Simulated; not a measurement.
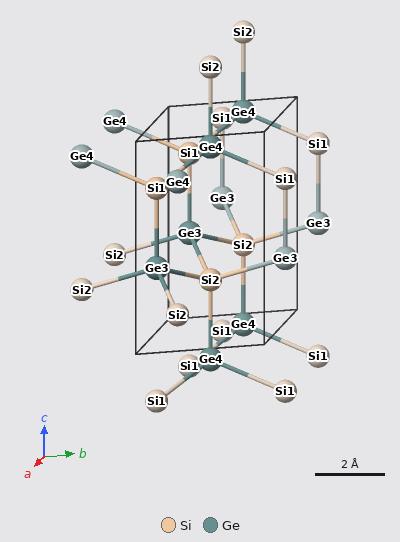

Figure 1. The structure as given in the input (ball-and-stick view of the cell of the calculation, repeated 2 × 1 × 1, seen slightly off an axis; neighbours outside the cell are drawn fainter; atoms are numbered from 1 in the order of the input). Near neighbours in the crystal (not all of them lie inside the picture): Si has 4 Ge at 2.40 to 2.41 Å; Ge has 4 Si at 2.40 to 2.41 Å.

# Two runs on GeSi

System: GeSi (4 atoms in the cell).
Method of run A: DFT r2SCAN, scalar-relativistic, plane waves, PAW, no spin polarisation.

The structure derives from a Materials Project entry. Text and figures count atoms from 1; the logs count them from 0 in places.

The input, run A:
```yaml
crystal:
  lattice:
    - [3.9044512986, 0.0, 0.0]
    - [-1.9522256493, 3.3813540124, 0.0]
    - [0.0, 0.0, 6.450783]
  atoms:
    - { symbol: Si, position: [0.6666666667, 0.3333333333, 0.874607] }
    - { symbol: Si, position: [0.3333333333, 0.6666666667, 0.374607] }
    - { symbol: Ge, position: [0.6666666667, 0.3333333333, 0.500392] }
    - { symbol: Ge, position: [0.3333333333, 0.6666666667, 0.000392] }
basis:
  ecutwfc: 500
kpoints:
  mp_grid: { grid: [12, 12, 4] }
hamiltonian:
  xc: r2scan
scf:
  occupations: { method: gaussian, width: 0.05 }
output:
  forces: true
  stress: true
  eigenvalues: true
```

Command:
```bash
dft run input.yaml --threads 1 --pin off --max-ram 2560MiB --backend cpu --events-out ev --progress --plain --runs-dir out
```

Hardware: 1 thread of Arm Neoverse V2, 24 GiB of memory available, shared host.

Output, shortened to warnings, some set-up lines, iterations and results (run A):
```
Basis set: ecut = 500 eV, 2153 PW (Γ), exchange–correlation on 120×120×192 points (64 copies of the dense FFT grid, shifted against one another)
Symmetry: 12 space group operations
k-points: 57 of 576 (time reversal used)
Initial density: superposition of atomic densities (neutral atoms: chi_scale 0, normalization atom), corrected by the library's trained network
[...]
SCF iter   1: F=—  HF=-9883.817069 eV  |F-HF|=—  |Δ(HF+E_count)|=         —  Δρ=5.62e-3  dr2=2.56e-2  dr2_τ=1.58e-2  ethr=1.77e-3  ⟨swp⟩=6.1  Hψ=6049  notcnv=0
SCF iter   2: F=—  HF=-9883.836358 eV  |F-HF|=—  |Δ(HF+E_count)|=   1.93e-2  Δρ=2.16e-3  dr2=3.68e-3  dr2_τ=4.32e-5  ethr=7.12e-5  ⟨swp⟩=2.0  Hψ=2964  notcnv=0
SCF iter   3: F=—  HF=-9883.835633 eV  |F-HF|=—  |Δ(HF+E_count)|=   7.24e-4  Δρ=1.35e-3  dr2=1.22e-3  dr2_τ=9.93e-6  ethr=1.02e-5  ⟨swp⟩=2.1  Hψ=1851  notcnv=0
SCF iter   4: F=—  HF=-9883.835473 eV  |F-HF|=—  |Δ(HF+E_count)|=   1.60e-4  Δρ=2.02e-4  dr2=2.29e-5  dr2_τ=1.72e-7  ethr=3.39e-6  ⟨swp⟩=2.0  Hψ=1643  notcnv=0
SCF iter   5: F=—  HF=-9883.835475 eV  |F-HF|=—  |Δ(HF+E_count)|=   1.48e-6  Δρ=3.98e-5  dr2=1.22e-6  dr2_τ=1.14e-8  ethr=6.37e-8  ⟨swp⟩=2.0  Hψ=2217  notcnv=0
SCF iter   6: F=-9883.835474 eV  HF=-9883.835474 eV  |F-HF|=1.13e-8  |Δ(HF+E_count)|=   1.85e-7  Δρ=5.88e-6  dr2=3.56e-8  dr2_τ=2.86e-10  ethr=2.78e-10  ⟨swp⟩=3.8  Hψ=5984  …
SCF 1 converged in 6 iterations: F = -9883.835474 eV  dr2 = 3.56e-8
SCF converged after 6 iterations
Free energy (F): -9883.835474 eV
Harris-Foulkes:  -9883.835474 eV  (|F-HF|=1.13e-8)
Internal energy: -9883.835474 eV  (E = F + TS)
E sigma→0 (E₀):  -9883.835474 eV
Fermi energy:    7.900663 eV
--- Per-component energies (eV) ---
  E_band       = -322.737607
  E_kinetic    = 303.096242
  E_local      = -5305.098132  (includes V_loc(G=0)·N_el)
  E_nonlocal   = 890.634000
  E_hartree    = 2335.347159
  E_xc         = -241.408273
  E_vxc        = -235.578070  (∫ρ·V_xc dr)
  E_paw        = -5108.013465  (= ΣΔE_a)
  E_vpaw       = -657.992689  (= ΣTr[D̂ρ^β])
  E_aug_tail   = 0.000037  (compensation charges beyond the density's cutoff)
  E_vtau       = 11.513768  (kinetic-family band-sum trace: ∫τ·v_τ [+ j·A + Jᵃ·Aᵃ] dr)
  E_ewald      = -2756.068646
  E_core_change = -2.324397  (= ΣΔE_core)
  E_smearing   = -0.000000  (= −TS)
  E_closure    = -0.000000  (closes the sum)
  Σ components = -9883.835474   (vs F -9883.835474, Δ=0.00e0)
--- Forces (eV/Å), atoms counted from 1 ---
  atom   1  Si     0.00000000    -0.00000000    -0.01729243
  atom   2  Si    -0.00000000     0.00000000    -0.01729243
  atom   3  Ge     0.00000000    -0.00000000     0.01729205
  atom   4  Ge    -0.00000000     0.00000000     0.01729205
  max |Σ_I F_I| component: 7.71e-7 eV/Å
--- Stress (GPa, compression-positive) ---
        0.025705       0.000000       0.000000
        0.000000       0.025705       0.000000
        0.000000      -0.000000       0.047395
  P = ⅓ Tr σ = 0.0329 GPa (0.329 kbar)
```

The input of run B differs as follows (lines with − go, lines with + come):
```diff
-  mp_grid: { grid: [12, 12, 4] }
+  mp_grid: { grid: [12, 12, 6] }
```

Predict how the results change.

The free energy of run B is 0.23 meV per atom higher, which measures how much it depends on this numerical setting. The number of SCF iterations is the same. The irreducible k-points go from 57 to 76.

Output, shortened to warnings, some set-up lines, iterations and results (run B):
```
Basis set: ecut = 500 eV, 2153 PW (Γ), exchange–correlation on 120×120×192 points (64 copies of the dense FFT grid, shifted against one another)
Symmetry: 12 space group operations
k-points: 76 of 864 (time reversal used)
Initial density: superposition of atomic densities (neutral atoms: chi_scale 0, normalization atom), corrected by the library's trained network
[...]
SCF iter   1: F=—  HF=-9883.816146 eV  |F-HF|=—  |Δ(HF+E_count)|=         —  Δρ=5.63e-3  dr2=2.57e-2  dr2_τ=1.58e-2  ethr=1.77e-3  ⟨swp⟩=6.1  Hψ=8096  notcnv=0
SCF iter   2: F=—  HF=-9883.835453 eV  |F-HF|=—  |Δ(HF+E_count)|=   1.93e-2  Δρ=2.16e-3  dr2=3.68e-3  dr2_τ=4.34e-5  ethr=7.14e-5  ⟨swp⟩=2.0  Hψ=3952  notcnv=0
SCF iter   3: F=—  HF=-9883.834728 eV  |F-HF|=—  |Δ(HF+E_count)|=   7.24e-4  Δρ=1.35e-3  dr2=1.23e-3  dr2_τ=9.94e-6  ethr=1.02e-5  ⟨swp⟩=2.0  Hψ=2432  notcnv=0
SCF iter   4: F=—  HF=-9883.834569 eV  |F-HF|=—  |Δ(HF+E_count)|=   1.59e-4  Δρ=2.02e-4  dr2=2.33e-5  dr2_τ=1.76e-7  ethr=3.41e-6  ⟨swp⟩=2.0  Hψ=2199  notcnv=0
SCF iter   5: F=—  HF=-9883.834569 eV  |F-HF|=—  |Δ(HF+E_count)|=   6.68e-7  Δρ=4.05e-5  dr2=1.25e-6  dr2_τ=1.20e-8  ethr=6.47e-8  ⟨swp⟩=2.0  Hψ=2964  notcnv=0
SCF iter   6: F=-9883.834569 eV  HF=-9883.834569 eV  |F-HF|=1.20e-8  |Δ(HF+E_count)|=   2.04e-7  Δρ=5.94e-6  dr2=3.70e-8  dr2_τ=2.85e-10  ethr=2.78e-10  ⟨swp⟩=3.8  Hψ=7949  …
SCF 1 converged in 6 iterations: F = -9883.834569 eV  dr2 = 3.70e-8
SCF converged after 6 iterations
Free energy (F): -9883.834569 eV
Harris-Foulkes:  -9883.834569 eV  (|F-HF|=1.20e-8)
Internal energy: -9883.834569 eV  (E = F + TS)
E sigma→0 (E₀):  -9883.834569 eV
Fermi energy:    7.900895 eV
--- Per-component energies (eV) ---
  E_band       = -322.724633
  E_kinetic    = 303.102492
  E_local      = -5305.115662  (includes V_loc(G=0)·N_el)
  E_nonlocal   = 890.635877
  E_hartree    = 2335.361283
  E_xc         = -241.409761
  E_vxc        = -235.579955  (∫ρ·V_xc dr)
  E_paw        = -5108.015793  (= ΣΔE_a)
  E_vpaw       = -657.996840  (= ΣTr[D̂ρ^β])
  E_aug_tail   = 0.000037  (compensation charges beyond the density's cutoff)
  E_vtau       = 11.513699  (kinetic-family band-sum trace: ∫τ·v_τ [+ j·A + Jᵃ·Aᵃ] dr)
  E_ewald      = -2756.068646
  E_core_change = -2.324397  (= ΣΔE_core)
  E_smearing   = -0.000000  (= −TS)
  E_closure    = -0.000000  (closes the sum)
  Σ components = -9883.834569   (vs F -9883.834569, Δ=0.00e0)
--- Forces (eV/Å), atoms counted from 1 ---
  atom   1  Si    -0.00000000    -0.00000000    -0.01633572
  atom   2  Si     0.00000000     0.00000000    -0.01633572
  atom   3  Ge    -0.00000000    -0.00000000     0.01633532
  atom   4  Ge    -0.00000000     0.00000000     0.01633532
  max |Σ_I F_I| component: 8.02e-7 eV/Å
--- Stress (GPa, compression-positive) ---
        0.014709      -0.000000      -0.000000
       -0.000000       0.014709       0.000000
        0.000000       0.000000       0.084417
  P = ⅓ Tr σ = 0.0379 GPa (0.379 kbar)
```

The two runs side by side:

```csv
quantity,run A,run B
outcome,converged,converged
free energy per atom (eV),−2470.9589,−2470.9586
gap on the mesh (eV),0.66,0.66
pressure (GPa),0.03,0.04
largest force (eV/Å),0.017,0.016
SCF iterations,6,6
irreducible k-points,57,76
plane waves at Γ,2153,2153
wall time (shared host),24 s,32 s
```
